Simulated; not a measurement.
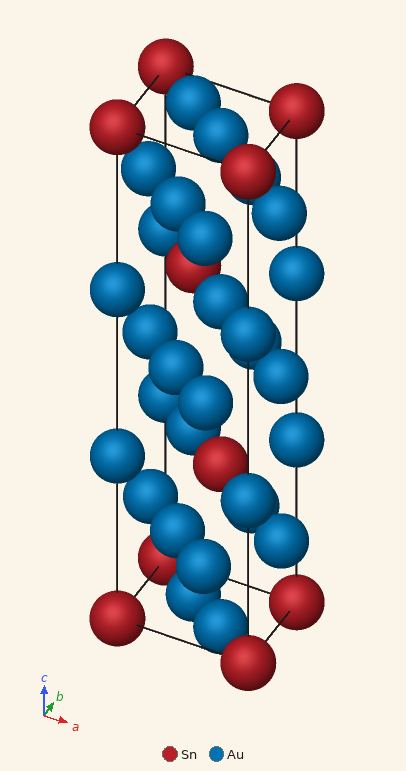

Crystal structure, spheres-only style, seen slightly off an axis. One conventional unit cell is framed, with atoms on its boundary repeated. Cell: a = 5.092 Å, b = 5.092 Å, c = 14.333 Å, α = 90.00°, β = 90.00°, γ = 120.00°.

It has the composition SnAu₅. Space group: R32 (No. 155). Lattice: rhombohedral (trigonal R). In the cell are 3 Sn, 15 Au, which makes 3 formula units. The neighbours of Sn are twelve Au in an anticuboctahedral arrangement at about 2.9 Å. Au takes two kinds of site: 6c with nine Au and three Sn in an anticuboctahedral arrangement (about 2.9 Å to Au, 2.9 Å to Sn); 9e with ten Au and two Sn in an anticuboctahedral arrangement (about 2.9 to 3.0 Å to Au, 2.9 Å to Sn).

The cell started as a structure as deposited in the Crystallography Open Database. Earlier steps of the study may have refined or changed the cell and positions. The program was used for an electronic-structure calculation on it.

At this level of theory the cell isn't at rest (compressed, at 15 GPa), so its distances can differ from those at equilibrium, the more so the softer the solid.

The PBE single point behind this (6 atoms in its input) took 43 s of wall time on one thread of Intel Xeon at 2.7 GHz, with a peak memory of 0.62 GiB. The command was `dft run input.yaml --threads 1 --pin off --max-ram 2560MiB --backend cpu --events-out ev --progress --plain --runs-dir out`. The host was shared with other jobs. The program was a development build.
